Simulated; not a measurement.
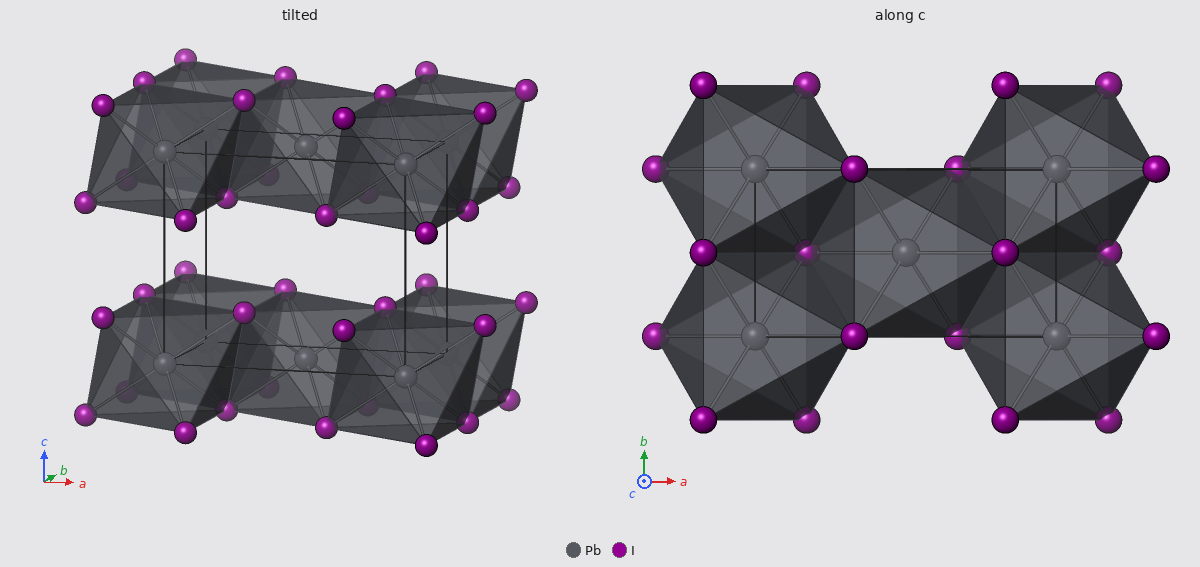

View slightly off an axis and along the c axis, drawn as a polyhedral model. Lines trace the edges of the conventional unit cell. Some atoms of the next cells are drawn as well.

PbI2, space group C2/m (No. 12), a = 8.239 Å, b = 4.566 Å, c = 7.041 Å, α = 90.00°, β = 90.00°, γ = 90.00°. Its origin is a structure as deposited in the Crystallography Open Database. The cell was then strained or its atoms displaced on purpose. A calculation with the program used it as input.

This one geometry was computed with an electronic-structure code (DFT, plane waves, PAW) at three levels of theory: r2SCAN, PBE and HSE06.

How does the band gap change with the level of theory?

Answer. PBE: a gap of 2.22 eV, indirect; r2SCAN: a gap of 2.61 eV, indirect; HSE06: a gap of 2.94 eV, indirect.

Collect the results in a table.

Answer.
| level | cutoff (eV) | k-mesh of the run's cell | gap (eV) | pressure (GPa) |
| --- | --- | --- | --- | --- |
| r2SCAN | 500 | 6×6×4 | 2.61 | 0.1 |
| PBE | 420 | 6×6×4 | 2.22 | 0.7 |
| HSE06 | 420 | 6×6×4 | 2.94 | 0.1 |

Gaps are taken on the k-mesh or band path of each run.

Wall times with 3 atoms in the input: PBE single point, 2.9 s; r2SCAN single point, 6 s; HSE06 single point, 2.7 min. They ran on 4 threads of Arm Neoverse V2. The times give a sense of scale, and aren't a controlled comparison. The hosts were shared, so the times are rough. The program was a development build.
